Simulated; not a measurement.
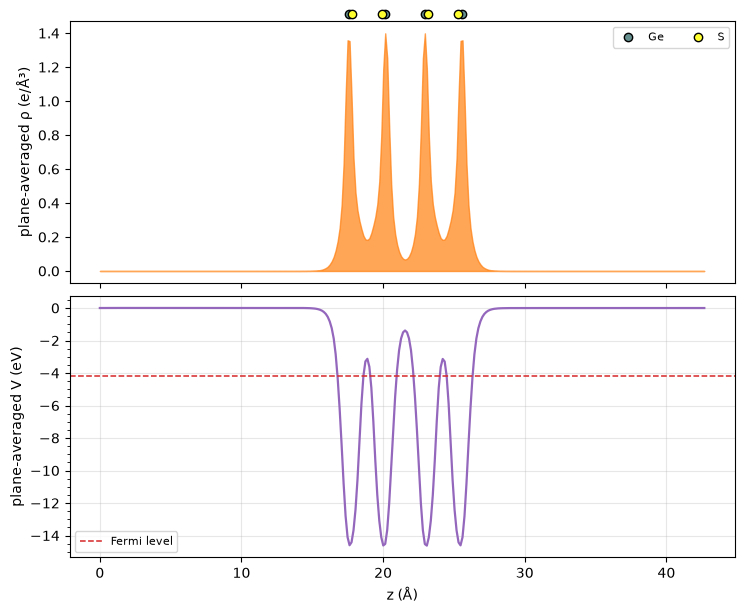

Figure. GeS (slab). Plane average of the electrostatic potential (local pseudopotential plus Hartree) felt by an electron and of the valence charge density (pseudo) across the slab. Circles mark the heights of the atoms.

Theory: DFT PBE+D3(BJ), scalar-relativistic, plane waves, PAW.

Core electrons are frozen (PAW), and the valence fields are smoothed inside the atomic spheres.

```cif
data_structure
_symmetry_space_group_name_H-M 'P 1'
_symmetry_Int_Tables_number 1
_cell_length_a 3.6889
_cell_length_b 4.2794
_cell_length_c 42.8162
_cell_angle_alpha 90.000
_cell_angle_beta 90.000
_cell_angle_gamma 90.000
_cell_volume 675.90
loop_
_atom_site_label
_atom_site_type_symbol
_atom_site_fract_x
_atom_site_fract_y
_atom_site_fract_z
_atom_site_occupancy
Ge1 Ge 0.75000 0.62769 0.40680 1
S1 S 0.25000 0.00921 0.41214 1
S2 S 0.75000 0.51148 0.46200 1
Ge2 Ge 0.25000 0.13132 0.46770 1
Ge3 Ge 0.25000 0.62769 0.53232 1
S3 S 0.75000 0.00783 0.53799 1
S4 S 0.25000 0.50526 0.58786 1
Ge4 Ge 0.75000 0.12358 0.59319 1
```

### How far above the Fermi level of the calculation is the vacuum level?

4.2 eV. The slab has a gap, so the Fermi level lies inside it and this isn't a work function in the metallic sense.

### How thick is the slab, and how wide the vacuum?

The outermost nuclei are 8.0 Å apart, in 4 atomic planes; the empty part of the cell is 34.8 Å wide.

The PBE+D3(BJ) relaxation behind this (8 atoms in its input) took 91 s on 2 threads of AMD EPYC 9R45 (Zen 5), with a peak memory of 1.4 GiB. Launch command: `dft run input.yaml --threads 2 --pin off --max-ram 5120MiB --backend cpu --events-out ev --progress --plain --runs-dir out`. The host was shared with other jobs. The program was a development build.
